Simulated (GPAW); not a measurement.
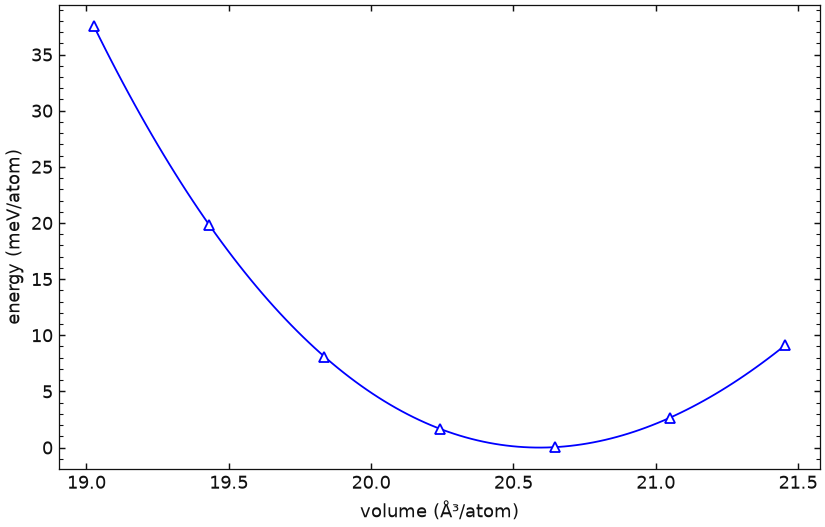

The plot gives the computed energy against volume.

How it was computed, with GPAW 26.7.0: PAW DFT in plane waves, on a grid or in atomic orbitals, no spin polarisation; energies at scaled volumes of the given cell, shape and fractions fixed, counted from the fit's minimum, third-order Birch-Murnaghan fit. Level: PBEsol.

Question: For which of these solids was it computed?
A. GaP, F-43m (No. 216)
B. PbS, Cmcm (No. 63)
C. MoS₂, P6_3/mmc (No. 194)

Answer: A, GaP: energy from 0.04 meV/atom to 37.52 meV/atom, V0 20.59 Å³/atom, B0 87.2 GPa. The others give: PbS, energy from 0.03 meV/atom to 40.49 meV/atom, V0 25.66 Å³/atom, B0 58.4 GPa; MoS₂, energy from 0.00 meV/atom to 48.98 meV/atom, V0 17.51 Å³/atom, B0 156 GPa.

For MoS₂, limits of the calculation: the atomic fractions, and in a volume scan the shape, are frozen while scaling, which makes layered, chain and framework solids too stiff.

For PbS, limits of the calculation: spin-orbit coupling left out, heavy elements; the atomic fractions, and in a volume scan the shape, are frozen while scaling, which makes layered, chain and framework solids too stiff.

Timing: 3 timed runs behind this (PBEsol equation of state; inputs of 2 to 6 atoms) took 92 s to 6.2 min of wall time each, on 1 to 4 threads or MPI ranks of various AMD EPYC and Arm Neoverse processors. The hosts were shared with other jobs, which can slow a run.
